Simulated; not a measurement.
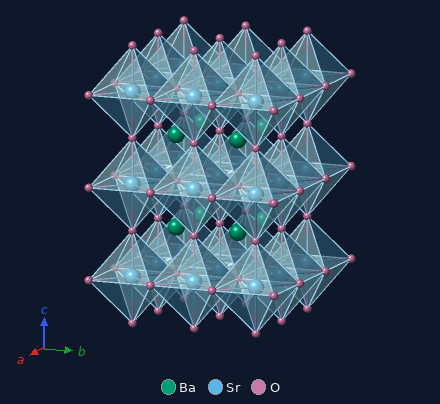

Polyhedra are drawn about Sr (bonds: O–Sr below 3.1 Å); other atoms are plain spheres.

BaSrO2 (space group P4/mmm, No. 123). Coordinates: the input geometry of an electronic-structure calculation (not necessarily at equilibrium).

Sharing among the drawn polyhedra:

| site | polyhedron | corner-sharing neighbours | edge-sharing | face-sharing | bond (Å) |
| --- | --- | --- | --- | --- | --- |
| Sr | SrO6 octahedron | 6 | 4 | 0 | 2.71 |

They form a three-dimensional framework of corner- and edge-sharing octahedra.

Time and hardware: the LDA single point behind this (4 atoms in its input) took 7.7 s (wall time) on one thread (processor not recorded). The program was a development build.
